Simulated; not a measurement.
# What a change does: single-point calculation on MgO

System: MgO (Cmcm, 4 atoms in the cell).
Method of the first run: DFT LDA, scalar-relativistic, plane waves, PAW, no spin polarisation.

The structure derives from a Materials Project entry. Text and figures count atoms from 1; the logs count them from 0 in places.

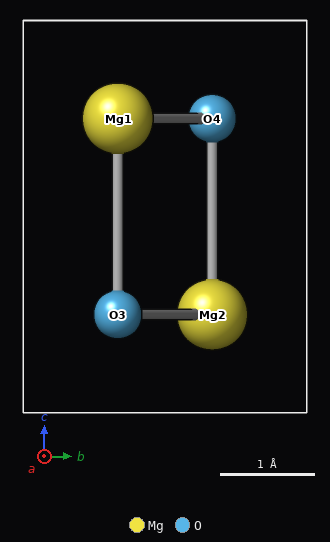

**Figure 1.** The input geometry (ball-and-stick view of the cell of the calculation, along the a axis; atoms are numbered from 1 in the order of the input).

**Input, the first run**
```yaml
crystal:
  lattice:
    - [3.4515140841, 0.0, 0.0]
    - [-1.7257570421, 3.0192917963, 0.0]
    - [0.0, 0.0, 4.17804122]
  atoms:
    - { symbol: Mg, position: [0.6666666667, 0.3333333333, 0.75] }
    - { symbol: Mg, position: [0.3333333333, 0.6666666667, 0.25] }
    - { symbol: O, position: [0.6666666667, 0.3333333333, 0.25] }
    - { symbol: O, position: [0.3333333333, 0.6666666667, 0.75] }
basis:
  ecutwfc: 420
kpoints:
  mp_grid: { grid: [6, 6, 6] }
hamiltonian:
  xc: lda
scf:
  occupations: { method: gaussian, width: 0.05 }
output:
  forces: true
  stress: true
  eigenvalues: true
```

Command:
```bash
dft run input.yaml --threads 1 --pin off --max-ram 2560MiB --backend cpu --events-out ev --progress --plain --runs-dir out
```

Hardware: 1 thread of AMD EPYC (Zen 3), 189 GiB of memory available, shared host.

**Output, shortened to warnings, some set-up lines, iterations and results (the first run)**
```
Basis set: ecut = 420 eV, 823 PW (Γ)
Symmetry: 8 space group operations
k-points: 52 of 216
Initial density: superposition of atomic densities (neutral atoms: chi_scale 0, normalization atom), corrected by the library's trained network
[...]
SCF iter   1: F=—  HF=-4919.844062 eV  |F-HF|=—  |Δ(HF+E_count)|=         —  Δρ=1.65e-2  dr2=9.91e-2  ethr=1.77e-3  ⟨swp⟩=5.5  Hψ=4833  notcnv=0
SCF iter   2: F=—  HF=-4919.810296 eV  |F-HF|=—  |Δ(HF+E_count)|=   3.38e-2  Δρ=4.57e-3  dr2=2.77e-3  ethr=3.10e-4  ⟨swp⟩=2.2  Hψ=1948  notcnv=0
SCF iter   3: F=—  HF=-4919.808746 eV  |F-HF|=—  |Δ(HF+E_count)|=   1.55e-3  Δρ=1.81e-3  dr2=8.51e-4  ethr=8.66e-6  ⟨swp⟩=2.0  Hψ=1792  notcnv=0
SCF iter   4: F=—  HF=-4919.808459 eV  |F-HF|=—  |Δ(HF+E_count)|=   2.86e-4  Δρ=4.30e-4  dr2=4.83e-5  ethr=2.66e-6  ⟨swp⟩=2.0  Hψ=1806  notcnv=0
SCF iter   5: F=—  HF=-4919.808448 eV  |F-HF|=—  |Δ(HF+E_count)|=   1.17e-5  Δρ=5.17e-5  dr2=5.90e-7  ethr=1.51e-7  ⟨swp⟩=2.0  Hψ=1456  notcnv=0
SCF iter   6: F=-4919.808448 eV  HF=-4919.808448 eV  |F-HF|=5.01e-10  |Δ(HF+E_count)|=   1.30e-7  Δρ=2.90e-6  dr2=1.97e-9  ethr=3.13e-10  ⟨swp⟩=5.0  Hψ=4178  notcnv=0
SCF 1 converged in 6 iterations: F = -4919.808448 eV  dr2 = 1.97e-9
SCF converged after 6 iterations
Free energy (F): -4919.808448 eV
Harris-Foulkes:  -4919.808448 eV  (|F-HF|=5.01e-10)
Internal energy: -4919.808448 eV  (E = F + TS)
E sigma→0 (E₀):  -4919.808448 eV
Fermi energy:    7.635204 eV
--- Per-component energies (eV) ---
  E_band       = -648.488356
  E_kinetic    = 508.535774
  E_local      = -3631.011757  (includes V_loc(G=0)·N_el)
  E_nonlocal   = 291.429485
  E_hartree    = 1288.746888
  E_xc         = -206.573626
  E_vxc        = -266.604409  (∫ρ·V_xc dr)
  E_paw        = -835.857432  (= ΣΔE_a)
  E_vpaw       = -128.335984  (= ΣTr[D̂ρ^β])
  E_aug_tail   = 0.005099  (compensation charges beyond the density's cutoff)
  E_ewald      = -2335.577681
  E_core_change = 0.494802  (= ΣΔE_core)
  E_smearing   = -0.000000  (= −TS)
  E_closure    = -0.000000  (closes the sum)
  Σ components = -4919.808448   (vs F -4919.808448, Δ=0.00e0)
--- Forces (eV/Å), atoms counted from 1 ---
  atom   1  Mg     0.00000000    -0.07530706     0.00000000
  atom   2  Mg    -0.00000000     0.07530706    -0.00000000
  atom   3  O      0.00000000    -0.08560265     0.00000000
  atom   4  O     -0.00000000     0.08560265    -0.00000000
  max |Σ_I F_I| component: 1.39e-17 eV/Å
--- Stress (GPa, compression-positive) ---
       -1.535040       0.000000       0.000000
        0.000000      -3.296770       0.000000
        0.000000       0.000000      -3.437281
  P = ⅓ Tr σ = -2.7564 GPa (-27.564 kbar)
```

For the second run the input was changed thus:
```diff
+  mixing: { algorithm: broyden, beta: 1.0, ndim: 1, preconditioner: none }
+  max_iter: 60
```

How does the second run compare with the first run?

Both reach the same energy, so the change doesn't alter the result. The SCF takes 9 iterations against 6.

**Output, shortened to warnings, some set-up lines, iterations and results (the second run)**
```
Basis set: ecut = 420 eV, 823 PW (Γ)
Symmetry: 8 space group operations
k-points: 52 of 216
Initial density: superposition of atomic densities (neutral atoms: chi_scale 0, normalization atom), corrected by the library's trained network
[...]
SCF iter   1: F=—  HF=-4919.844062 eV  |F-HF|=—  |Δ(HF+E_count)|=         —  Δρ=1.65e-2  dr2=9.91e-2  ethr=1.77e-3  ⟨swp⟩=5.5  Hψ=4833  notcnv=0
SCF iter   2: F=—  HF=-4919.912700 eV  |F-HF|=—  |Δ(HF+E_count)|=   6.86e-2  Δρ=3.28e-2  dr2=3.59e-1  ethr=3.10e-4  ⟨swp⟩=3.8  Hψ=2592  notcnv=0  κ⁻¹=1.0e0(r=1)
SCF iter   3: F=—  HF=-4919.809563 eV  |F-HF|=—  |Δ(HF+E_count)|=   1.03e-1  Δρ=2.72e-3  dr2=1.73e-3  ethr=3.10e-4  ⟨swp⟩=2.2  Hψ=1682  notcnv=0  κ⁻¹=1.0e0(r=1)
SCF iter   4: F=—  HF=-4919.808707 eV  |F-HF|=—  |Δ(HF+E_count)|=   8.56e-4  Δρ=1.09e-3  dr2=2.21e-4  ethr=5.41e-6  ⟨swp⟩=2.0  Hψ=2088  notcnv=0  κ⁻¹=1.0e0(r=1)
SCF iter   5: F=—  HF=-4919.808469 eV  |F-HF|=—  |Δ(HF+E_count)|=   2.37e-4  Δρ=4.00e-4  dr2=4.44e-5  ethr=6.91e-7  ⟨swp⟩=2.0  Hψ=1696  notcnv=0  κ⁻¹=1.0e0(r=1)
SCF iter   6: F=—  HF=-4919.808500 eV  |F-HF|=—  |Δ(HF+E_count)|=   3.05e-5  Δρ=7.41e-4  dr2=1.82e-4  ethr=1.39e-7  ⟨swp⟩=2.2  Hψ=1799  notcnv=0  κ⁻¹=1.0e0(r=1)
SCF iter   7: F=—  HF=-4919.808449 eV  |F-HF|=—  |Δ(HF+E_count)|=   5.08e-5  Δρ=7.71e-5  dr2=1.27e-6  ethr=1.39e-7  ⟨swp⟩=2.0  Hψ=1456  notcnv=0  κ⁻¹=1.0e0(r=1)
SCF iter   8: F=—  HF=-4919.808448 eV  |F-HF|=—  |Δ(HF+E_count)|=   9.70e-7  Δρ=3.82e-5  dr2=2.39e-7  ethr=3.98e-9  ⟨swp⟩=2.0  Hψ=1870  notcnv=0  κ⁻¹=1.0e0(r=1)
SCF iter   9: F=-4919.808448 eV  HF=-4919.808448 eV  |F-HF|=7.41e-8  |Δ(HF+E_count)|=   3.17e-7  Δρ=1.61e-5  dr2=8.18e-8  ethr=3.13e-10  ⟨swp⟩=5.0  Hψ=4531  notcnv=0
SCF 1 converged in 9 iterations: F = -4919.808448 eV  dr2 = 8.18e-8
SCF converged after 9 iterations
Stability not checked: this state was not tested for a lower state beside it, because the mixer in use, unlike msr1, does not test its closes by its own steps (another_mixer; see scf.mixing.algorithm and scf.lower_state_search)
Free energy (F): -4919.808448 eV
Harris-Foulkes:  -4919.808448 eV  (|F-HF|=7.41e-8)
Internal energy: -4919.808448 eV  (E = F + TS)
E sigma→0 (E₀):  -4919.808448 eV
Fermi energy:    7.635332 eV
--- Per-component energies (eV) ---
  E_band       = -648.482478
  E_kinetic    = 508.533309
  E_local      = -3631.002655  (includes V_loc(G=0)·N_el)
  E_nonlocal   = 291.427452
  E_hartree    = 1288.741151
  E_xc         = -206.573472
  E_vxc        = -266.604208  (∫ρ·V_xc dr)
  E_paw        = -835.856452  (= ΣΔE_a)
  E_vpaw       = -128.334020  (= ΣTr[D̂ρ^β])
  E_aug_tail   = 0.005099  (compensation charges beyond the density's cutoff)
  E_ewald      = -2335.577681
  E_core_change = 0.494802  (= ΣΔE_core)
  E_smearing   = -0.000000  (= −TS)
  E_closure    = 0.000000  (closes the sum)
  Σ components = -4919.808448   (vs F -4919.808448, Δ=0.00e0)
--- Forces (eV/Å), atoms counted from 1 ---
  atom   1  Mg     0.00000000    -0.07531200     0.00000000
  atom   2  Mg    -0.00000000     0.07531200    -0.00000000
  atom   3  O      0.00000000    -0.08560534     0.00000000
  atom   4  O     -0.00000000     0.08560534    -0.00000000
  max |Σ_I F_I| component: 0.00e0 eV/Å
--- Stress (GPa, compression-positive) ---
       -1.533856       0.000000       0.000000
        0.000000      -3.295622       0.000000
        0.000000       0.000000      -3.436175
  P = ⅓ Tr σ = -2.7552 GPa (-27.552 kbar)
```

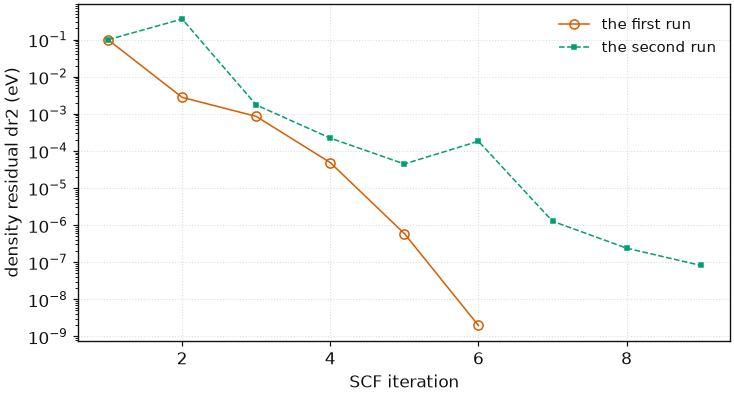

**Figure 2.** Convergence of the two runs: density residual dr2 against the SCF iteration. The first run takes 6 iterations in all, and the second run takes 9.

**The two runs side by side**

```csv
quantity,the first run,the second run
outcome,converged,converged
free energy per atom (eV),−1229.9521,−1229.9521
gap on the mesh (eV),3.38,3.38
pressure (GPa),−2.76,−2.76
largest force (eV/Å),0.086,0.086
SCF iterations,6,9
irreducible k-points,52,52
plane waves at Γ,823,823
wall time (shared host),3.1 s,4.1 s
```

For the second run: A setting was made wrong on purpose: mixing far too strong (`scf.mixing`). It hardly changed the energy here: the run converged to that of the sound run within 1 meV per atom.
